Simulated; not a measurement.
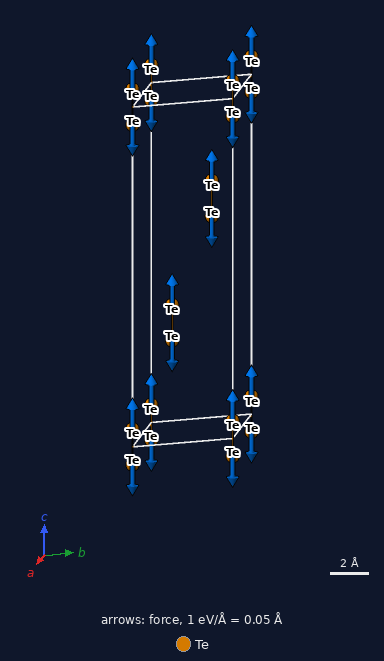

Starting geometry of a crystal of Te (a generated structure, set up in R-3m) (coarse preliminary run) with the computed forces as blue arrows. Style: ball-and-stick. Shown: the conventional cell (3 times the calculation's cell), slightly off an axis. Lengths and directions refer to the drawn axes.

Case: O → Te on all its sites, cell and atoms relaxed.

These are results of an electronic-structure code, DFT PBE+D3(BJ), scalar-relativistic, plane waves, PAW, not measurements.

Input
```yaml
crystal:
  lattice:
    - [2.8198104155, 1.6280183024, 6.1724088305]
    - [-2.8198104155, 1.6280183024, 6.1724088305]
    - [0.0, -3.256036605, 6.1724088305]
  atoms:
    - { symbol: Te, position: [0.0524518508, 0.0524518508, 0.0524518508] }
    - { symbol: Te, position: [0.9475481492, 0.9475481492, 0.9475481492] }
basis:
  ecutwfc: 420
kpoints:
  mp_grid: { grid: [6, 6, 6] }
hamiltonian:
  xc: pbe
  dispersion: d3bj
scf:
  occupations: { method: gaussian, width: 0.1 }
output:
  forces: true
  stress: true
  eigenvalues: true
relax:
  adjacent_minimum: "off"
  f_tol: 0.05
  max_steps: 60
  cell: { stress_tol: 0.5 }
```

Run as
```bash
dft run input.yaml --threads 1 --pin off --max-ram 2560MiB --backend cpu --events-out ev --progress --plain --runs-dir out
```

Is this structure relaxed? If not, where do the atoms go?

It isn't relaxed: the largest force vector, on Te atoms, is 34.82 eV/Å. The atoms end up moving mostly along the starting forces (cosine between the two patterns 1.00). The largest moves relative to the cell, 0.47 Å, are those of Te1 and Te2. Te2 goes along −c. The volume changes by −65.6 %, with a = b 5.640 → 3.417 Å (−39.4 %), c 18.517 → 17.358 Å (−6.3 %). Near-neighbour distances that change, for instance: Te1–Te1 5.640 → 3.417 Å, Te1–Te2 1.943 → 2.762 Å. The space group stays R-3m (No. 166). After 13 accepted moves (15 points after the start) the energy has fallen by 4614 meV per atom. The largest force component goes from 35 to 0.029 eV/Å. Pressure: 20.27 GPa at the start and 0.08 GPa at the end. The line search rejected the trial step at point 11 of the run, counted from 0. The SCF was repeated once at an unchanged geometry on a basis and grid sized afresh for the cell, which shifted the energy by 1.1 meV per atom at most. Cost: 86 s on 1 thread of Intel(R) Xeon(R) Platinum 8375C CPU @ 2.90GHz (Ice Lake) (shared host), peak memory 0.54 GiB.
